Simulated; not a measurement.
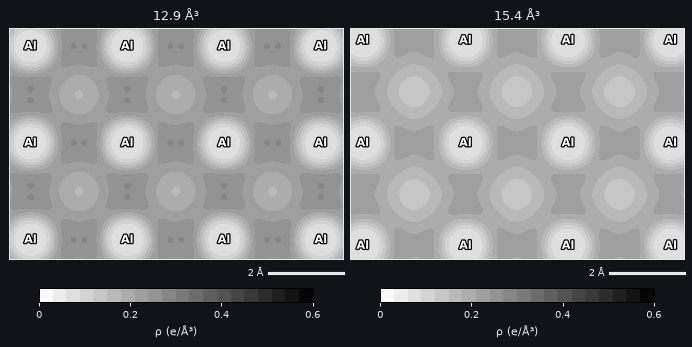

Al. The valence electron density of cells scaled evenly to different volumes (given per atom above each panel), on the (101) plane of each (indices in the axes of the cell below), at one length scale and on one colour scale.

A structure from a database of computed crystals, not necessarily the ambient phase; computed without spin polarisation.

Theory: DFT r2SCAN, scalar-relativistic, plane waves, PAW.

In a PAW calculation such maps are meaningful between the atoms, not at the nuclei.

The largest cell:

```
CELL_PARAMETERS angstrom
0.00000 1.97567 1.97567
1.97567 0.00000 1.97567
1.97567 1.97567 0.00000
ATOMIC_POSITIONS crystal
Al 0.00000 0.00000 0.00000
```

| volume (Å³/atom) | Al–Al contact in the plane (Å) | ρ at its midpoint (e/Å³) | pressure (GPa) | 
| --- | --- | --- | --- |
| 12.93 | 2.635 | 0.270 | 30.0 | 
| 14.78 | 2.755 | ? | ? | 
| 15.42 | 2.794 | 0.221 | 3.0 | 

**Estimate the missing row, and compare with the calculation.**

Over the known rows ln ρ falls by 1.26 per Å of Al–Al distance (the line through the two), which gives 0.232 e/Å³ at 2.755 Å; the calculation gives 0.232 e/Å³. For the pressure, a straight line in volume between the neighbouring rows gives 9.9 GPa; the calculation gives 8.0, lower because pressure rises ever faster on compression.

Run times: 3 timed runs behind this took 8.5 to 9.9 s of wall time each, on one thread of Intel Xeon Platinum 8375C (Ice Lake). Launch command: `dft run input.yaml --threads 1 --pin off --max-ram 2560MiB --backend cpu --events-out ev --progress --plain --runs-dir out`. The hosts were shared, and the program was a development build.
